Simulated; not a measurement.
Consider TiO$_{2}$.

```xyz
9
Lattice="5.5620 0.0000 0.0000 -2.7810 4.8168 0.0000 0.0000 0.0000 6.0602" Properties=species:S:1:pos:R:3 pbc="T T T"
Ti    2.5928    0.0000    2.0201
Ti   -1.2964    2.2455    4.0402
Ti    1.4846    2.5714    0.0000
O     1.5744    1.3089    1.2945
O     3.6412    0.7090    3.3145
O     3.1273    2.7989    5.3346
O     0.3463    2.0180    4.7658
O    -1.2066    3.5079    2.7457
O     0.8602    4.1078    0.7256
```

Space group P3₁21; computed without spin polarisation.

Level of theory: DFT r2SCAN, scalar-relativistic, plane waves, PAW.

Question: What will maps of the valence pseudo-density and electron localisation function show?

Answer: Ti–O (1.81 Å): the density is about 1 e/Å³ at the midpoint; the ELF peaks at about 0.80 in the valence shell of O, 0.6 Å from its nucleus, and is about 0.25 at the midpoint (no localised pair shows between them).

Question: Does the calculation make it a metal, or give it a gap?

Answer: It is gapped, with a Kohn–Sham gap of 4.1 eV at the computed k-points, an upper bound to the gap of this method.

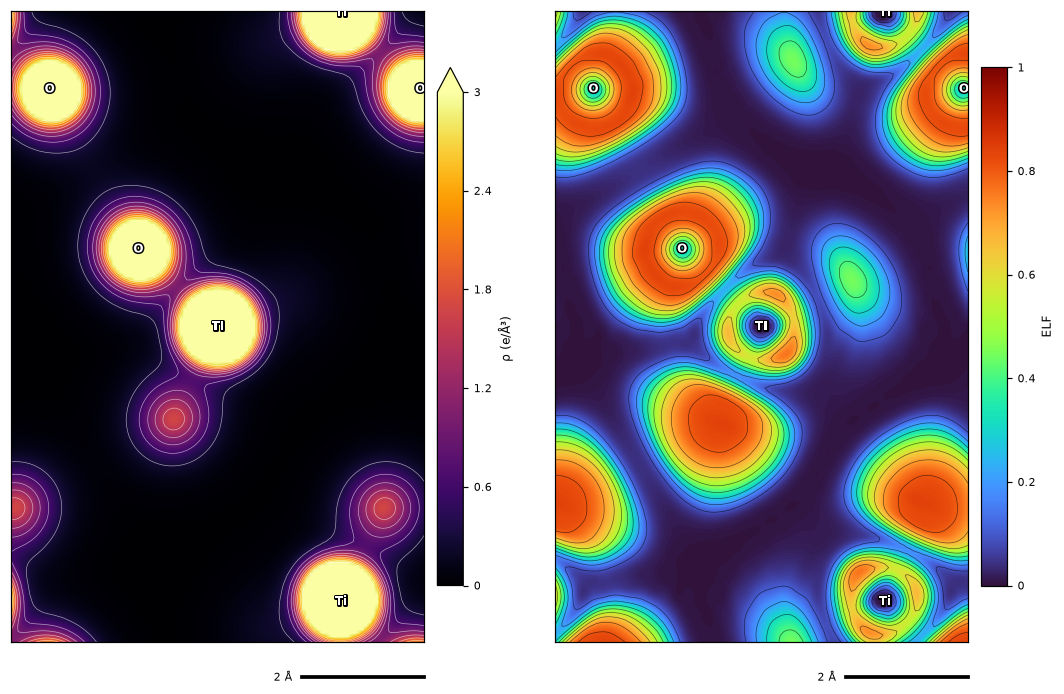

Computed valence pseudo-density and electron localisation function on the (110) plane of the conventional cell, in this order. Atoms just off the plane (O, 0.6 Å away) can leave unmarked features too.

The density is the valence pseudo-density of a PAW calculation; it isn't the true density close to the nuclei.

The r2SCAN single point behind this (9 atoms in its input) took 8.4 s on 2 threads of Intel Xeon 6975P-C (Granite Rapids), with a peak memory of 0.84 GiB. Launch command: `dft run input.yaml --threads 2 --pin off --max-ram 5120MiB --backend cpu --events-out ev --progress --plain --runs-dir out`. The host was shared with other jobs. The program was a development build.
